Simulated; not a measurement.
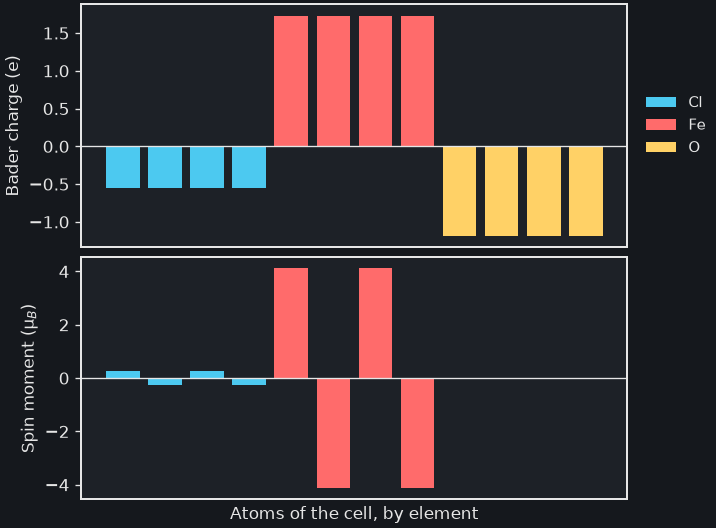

Bader charges of the atoms (positive: electrons lost), with their spin moments below. System: FeClO, space group Pmmn, 12 atoms in the cell. DFT with PBE, PAW plane waves, Ueff = 3.14 eV on Fe d, spin-polarised, 5×2×5 k mesh, 420 eV cutoff, Fermi-Dirac smearing of 0.1 eV.

The Bader charges are Fe +1.73 e, Cl −0.55 e and O −1.19 e. Summed over the cell, Fe gives up most (6.9 e) and O takes most (4.7 e). The largest moments sit on Fe, up to 4.1 μB, 2 up and 2 down; the cell's net moment is 0.0 μB.

Cost: the run behind this (12 atoms in its input) took 57 s on 2 threads (processor not recorded). The program was a development build.
